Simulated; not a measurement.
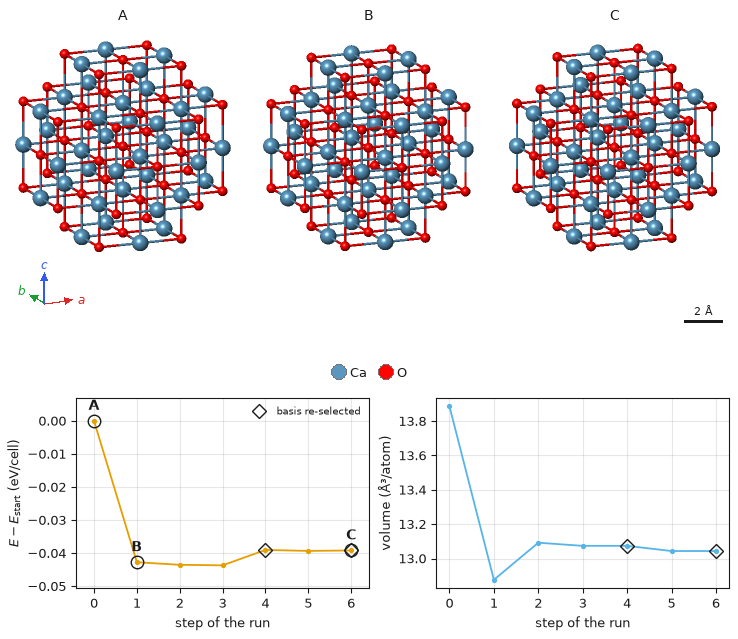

Frames of a relaxation of a crystal of CaO (set up in Fm-3m), marked on the history of the run. The picture is a ball-and-stick view of the conventional cell (4 times the calculation's cell), seen slightly off an axis. Lengths and directions refer to the drawn axes.

The run lets cell and atoms move.

All numbers below come from Kohn-Sham DFT of a periodic cell, LDA, built-in PAW.

Input
```yaml
crystal:
  lattice:
    - [0.0, 2.403555696, 2.403555696]
    - [2.403555696, 0.0, 2.403555696]
    - [2.403555696, 2.403555696, 0.0]
  atoms:
    - { symbol: Ca, position: [0.0, 0.0, 0.0] }
    - { symbol: O, position: [0.5, 0.5, 0.5] }
hamiltonian:
  xc: lda
  pseudopotentials: { kind: paw }
kpoints:
  mp_grid: { grid: [10, 10, 10] }
scf:
  occupations: { method: fermi_dirac, width: 0.05 }
output:
  forces: true
  stress: true
relax:
  f_tol: 0.01
  max_steps: 40
  cell: { stress_tol: 0.05 }
```

Command:
```bash
dft run input.yaml --threads 2 --pin off --max-ram 5632MiB --backend cpu --events-out ev --progress --plain --runs-dir out
```

Q: What happens along the run?

A: Over 4 accepted moves (6 points after the start) the energy falls by 39.2 meV per cell of the calculation. All forces vanish by symmetry, so only the cell relaxes. Pressure: −7.03 GPa at the start and −0.01 GPa at the end. At 2 points the geometry stayed and the basis and grid were re-selected for the new cell (energy shift of 4.7 meV per cell of the calculation at most each time). The atoms keep their places relative to the cell (all moves are under 0.005 Å). The volume changes by −6.1 %, with a = b = c 4.807 → 4.708 Å (−2.1 %). Near-neighbour distances that change, for instance: Ca–Ca 3.399 → 3.329 Å, Ca–O 2.404 → 2.354 Å. The space group stays Fm-3m (No. 225). Energy changes below include the shifts from bases selected anew. From step 0 to 1: volume −7.3 %, energy −42.7 meV per cell of the calculation. From step 1 to 6: volume +1.3 %, energy +3.6 meV per cell of the calculation.

| step | E − E(0), meV/atom | pressure, GPa | volume, Å³/atom | note |
| --- | --- | --- | --- | --- |
| 0 | 0.00 | -7.03 | 13.886 |  |
| 1 | -21.37 | 2.06 | 12.876 |  |
| 2 | -21.76 | -0.19 | 13.092 |  |
| 3 | -21.84 | 0.00 | 13.074 |  |
| 4 | -19.51 | -0.30 | 13.074 | same geometry, new basis |
| 5 | -19.66 | 0.00 | 13.043 |  |
| 6 | -19.59 | -0.01 | 13.043 | same geometry, new basis |

Cost: the LDA cell relaxation behind this (2 atoms in its input) needed 3.4 s of wall time on 2 threads of Arm Neoverse V1, with a peak memory of 0.28 GiB. The host was shared with other jobs. The program was a development build.
